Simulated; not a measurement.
Consider ZrS2.

Input

```
crystal:
  lattice:
    - [-3.6852083116, 6.3829680322, 0.0]
    - [-1.8426041558, -3.1914840161, -6.7579086874]
    - [-5.5278124674, -3.1914840161, 6.7579086874]
  atoms:
    - { symbol: Zr, position: [0.1666666667, 0.6666666667, 0.6666666667] }
    - { symbol: Zr, position: [0.6666666667, 0.6666666667, 0.6666666667] }
    - { symbol: Zr, position: [0.3333333333, 0.3333333333, 0.3333333333] }
    - { symbol: Zr, position: [0.8333333333, 0.3333333333, 0.3333333333] }
    - { symbol: Zr, position: [0.0, 0.0, 0.0] }
    - { symbol: Zr, position: [0.5, 0.0, 0.0] }
    - { symbol: S, position: [0.9801638396, 0.9206553584, 0.7063389875] }
    - { symbol: S, position: [0.4801638396, 0.9206553584, 0.7063389875] }
    - { symbol: S, position: [0.1468305063, 0.587322025, 0.3730056541] }
    - { symbol: S, position: [0.6468305063, 0.587322025, 0.3730056541] }
    - { symbol: S, position: [0.8134971729, 0.2539886917, 0.0396723208] }
    - { symbol: S, position: [0.3134971729, 0.2539886917, 0.0396723208] }
    - { symbol: S, position: [0.3531694937, 0.412677975, 0.6269943459] }
    - { symbol: S, position: [0.8531694937, 0.412677975, 0.6269943459] }
    - { symbol: S, position: [0.5198361604, 0.0793446416, 0.2936610125] }
    - { symbol: S, position: [0.0198361604, 0.0793446416, 0.2936610125] }
    - { symbol: S, position: [0.1865028271, 0.7460113083, 0.9603276792] }
    - { symbol: S, position: [0.6865028271, 0.7460113083, 0.9603276792] }
basis:
  ecutwfc: 420
  xc_grid: 2
kpoints:
  mp_grid: { grid: [3, 3, 3], shift: [0.0, 0.0, 0.0] }
hamiltonian:
  xc: pbe
scf:
  occupations: { method: gaussian, width: 0.01 }
output:
  forces: true
  stress: true
  eigenvalues: true
  write_density: true
  write_potential: true
  elf: true
  volumetric_format: npy
```

Command:

```sh
dft run input.yaml --threads 4 --pin off --max-ram 10240MiB --backend cpu --events-out ev --progress --plain --runs-dir out
```

Space group P-3m1; a structure from a database of computed crystals, not necessarily the ambient phase.

Computed with DFT PBE, scalar-relativistic, plane waves, PAW.

Q: What will maps of the valence pseudo-density and electron localisation function show?

A: Zr–S (2.57 Å): the density is about 0.43 e/Å³ at the midpoint; the ELF peaks at about 0.85 in the valence shell of S, 0.9 Å from its nucleus, and is about 0.40 at the midpoint.

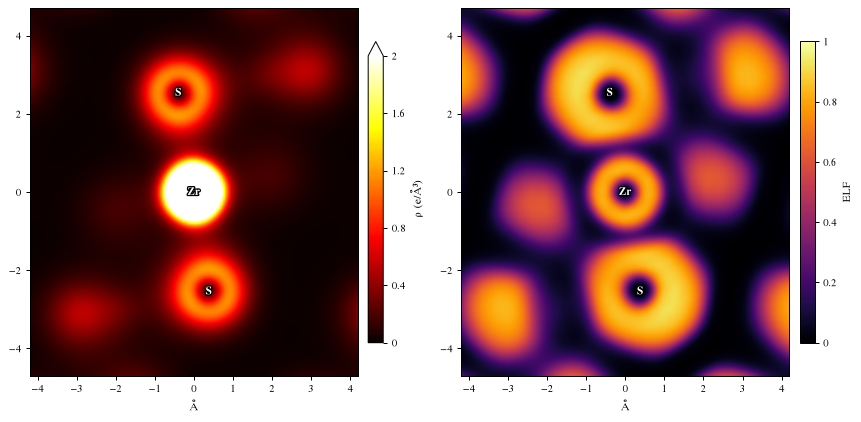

Computed valence pseudo-density and electron localisation function on the (100) plane of the calculation cell, in this order. 

Core electrons are frozen (PAW), and the valence fields are smoothed inside the atomic spheres.

Cost: a run of the PBE single point behind this (18 atoms in its input) took 7.4 s (wall time) on 4 threads of Intel Xeon 6975P-C (Granite Rapids), with a peak memory of 1.5 GiB. The host was shared, and the program was a development build.
